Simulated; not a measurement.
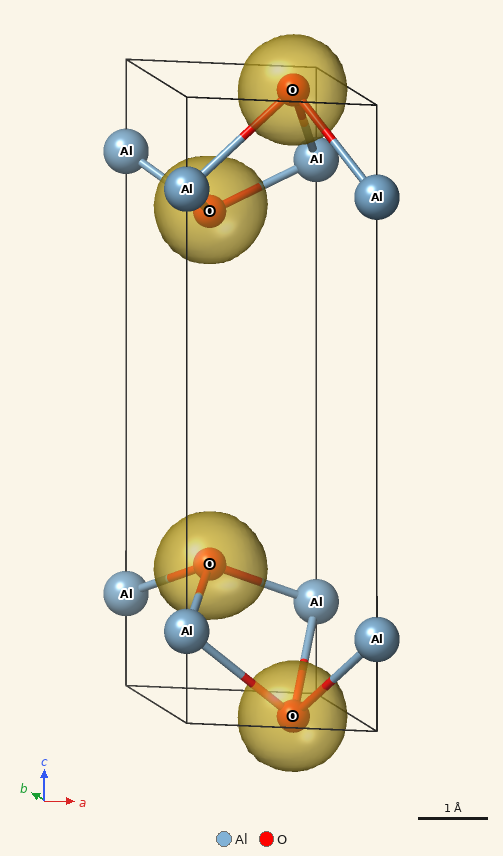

Al2O3. Isosurface of the valence pseudo-density at 0.8 e/Å³ (yellow), seen slightly off an axis. Sticks mark near contacts.

Space group P-6m2; a cell that goes back to a database of computed crystals (as listed there, or changed since), not necessarily the ambient phase.

All numbers below come from Kohn-Sham DFT of a periodic cell, LDA, built-in PAW.

> How is the density connected at this value?

At this value the density breaks into separate islands; it holds about 65 % of the electrons treated as valence. It bridges none of the near contacts. It is pinched off along the shortest Al–O (1.77 Å) contacts. On the grid the lowest density along these lines, outside the cores, is 0.62 e/Å³ (Al–O, 1.77 Å).

> Metal or insulator at this level of theory?

It is gapped, with a Kohn–Sham gap of 5.2 eV on the k-point mesh, an upper bound to the gap of this method.

A run of the LDA cell relaxation behind this (5 atoms in its input) needed 25 s of wall time on one thread of Intel Xeon at 2.3 GHz, with a peak memory of 0.37 GiB. The host was shared, so the time is rough. The program was a development build.
